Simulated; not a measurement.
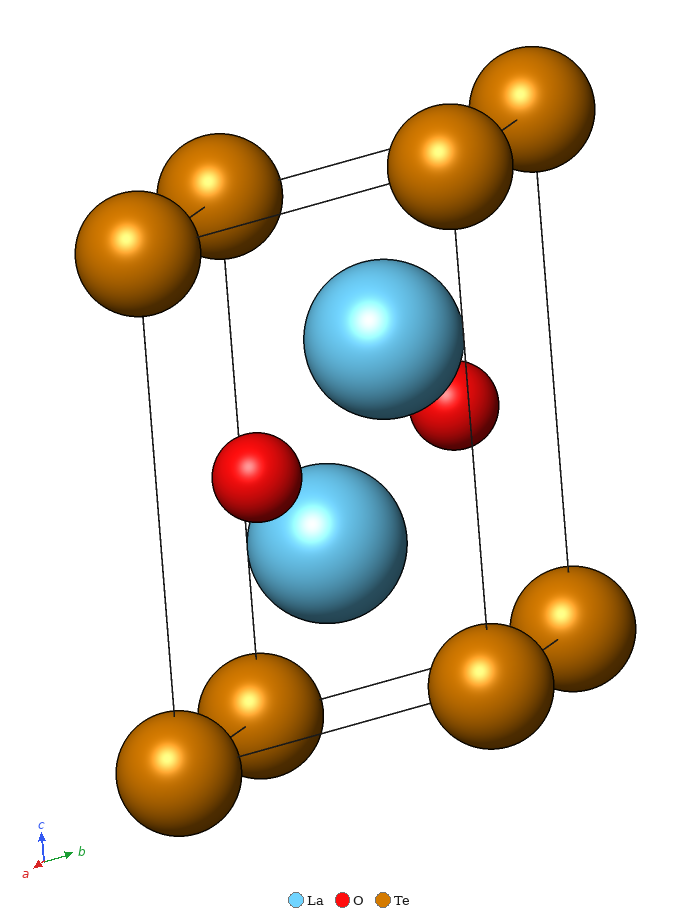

An orthographic spheres-only view of the structure, slightly off an axis. The edges of the simulation cell are marked.

Theory: DFT, PAW plane waves, r2SCAN. Numerical settings: plane-wave cutoff 500 eV, k-point mesh 7×7×7, Fermi-Dirac smearing of 0.1 eV, no spin polarisation.

Q: List the Bader charges.

A: La +1.99 e; Te -1.30 e; O -1.35 e.

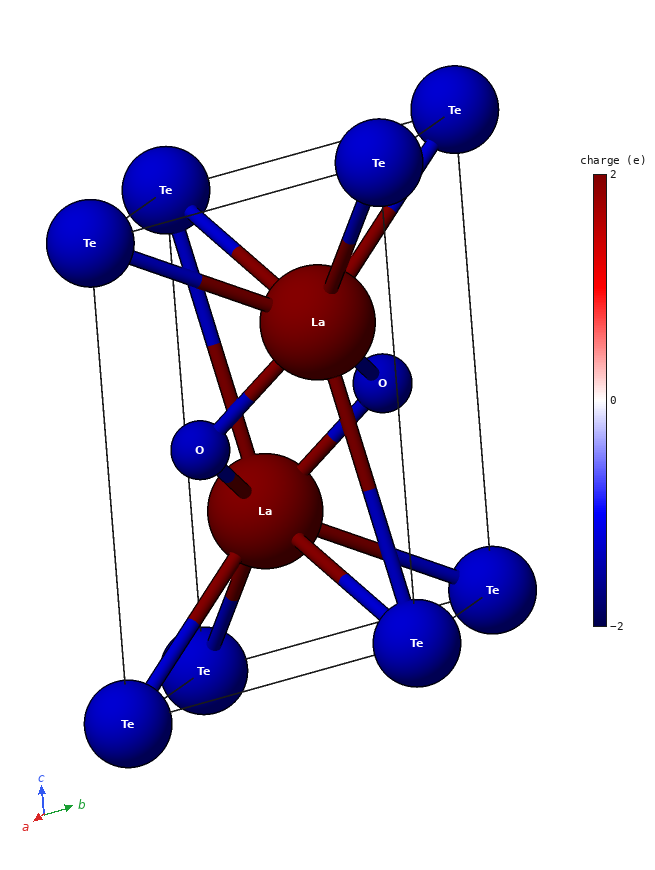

The atoms coloured by those charges.

The model was built from a structure as deposited in the Crystallography Open Database, scaled to 97.1 % of the listed volume. A relaxation with the program, DFT, PAW plane waves, r2SCAN gave the geometry drawn.

At this level of theory the cell isn't at rest (compressed, at 5 GPa), so its distances can differ from those at equilibrium, the more so the softer the solid.

The run behind this (5 atoms in its input) needed 80 s of wall time on 2 threads of Arm Neoverse V1. The host was shared, and the program was a development build.
